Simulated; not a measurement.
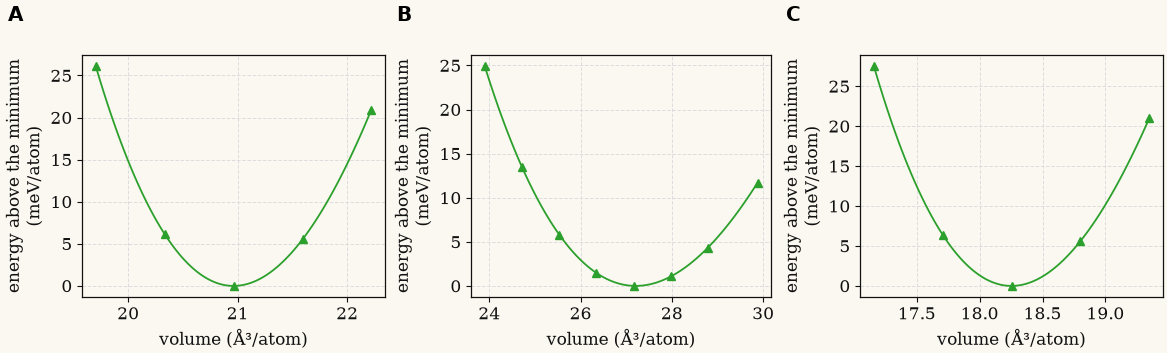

Each panel shows the energy above the minimum against volume for one of these solids: CdAu, Pm-3m (No. 221); Li₂Ca, Fd-3m (No. 227); TiSb₂, I4/mcm (No. 140).

Computed with an electronic-structure code: third-order Birch-Murnaghan fit to density functional energies at scaled volumes of the given relaxed cell, shape and atoms relaxed at each volume; energies count from the fitted minimum; plane waves with PAW datasets, Γ-centred k mesh. Level: PBEsol, no spin polarisation.

Q: Which panel belongs to which solid?

A: A is TiSb₂ (energy above the minimum from 0.0 meV/atom to 26.1 meV/atom, V0 20.96 Å³/atom, B0 98.9 GPa); B is Li₂Ca (energy above the minimum from 0.0 meV/atom to 24.9 meV/atom, V0 27.21 Å³/atom, B0 16.4 GPa); C is CdAu (energy above the minimum from 0.0 meV/atom to 27.5 meV/atom, V0 18.25 Å³/atom, B0 117 GPa).

Time and hardware: 18 of the runs behind this (inputs of 2 to 6 atoms) needed 3.3 s to 1.8 min of wall time each (median 6.8 s), on 1 to 4 threads of Arm Neoverse V1. The hosts were shared, and the program was a development build.
